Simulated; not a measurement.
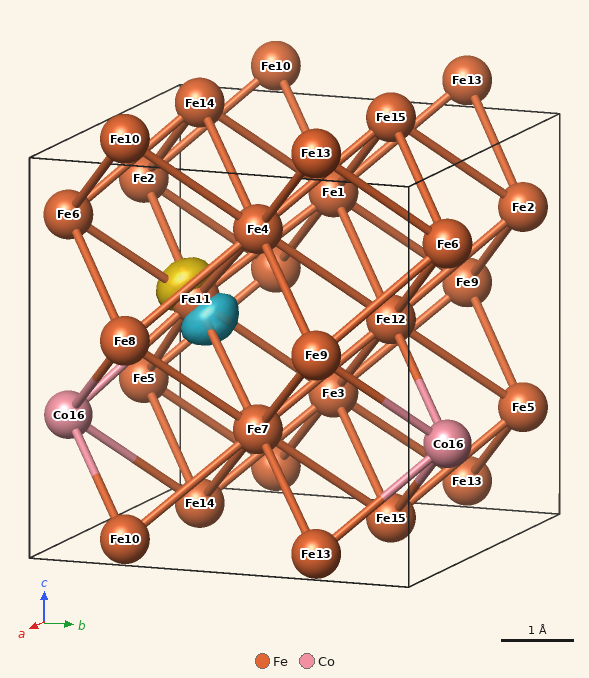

Fe₁₅Co: one atom of the 16-atom cell (and its periodic copies) was moved a little. Density after less density before, yellow at +2 and cyan at −2 e/Å³, seen slightly off an axis; cell a = 5.73 Å, b = 5.73 Å, c = 5.73 Å, α = 90.00°, β = 90.00°, γ = 90.00°. The lobes lie largely inside the PAW sphere, where the density is a smoothed one.

Space group Pm-3m; spin-polarised. Net moment 42.0 μB in the 16-atom cell of the calculation; not all magnetic orders were tried. r2SCAN tends to overestimate the moments of metals. The cell comes from a database of computed structures, not from a measurement.

All numbers below come from an electronic-structure code, DFT r2SCAN, scalar-relativistic, plane waves, PAW.

Which atom moved, and which way?

Fe11 moved towards the yellow lobe, up and to the left in the picture. In the run the shift was 0.10 Å roughly along [0 −1 1] in the axes of the cell drawn.

What restoring force does the calculation give for this move?

The force on it changes by 1.07 eV/Å along the move, against it: a stiffness of about 11 eV/Å² for this sublattice shift.

Cost: of two timed runs behind this (inputs of 16 atoms), the shorter took 2.9 min of wall time and the longer 19 min, on 4 threads of Intel Xeon Platinum 8259CL (Skylake/Cascade Lake). The hosts were shared, so the times are rough. The program was a development build.
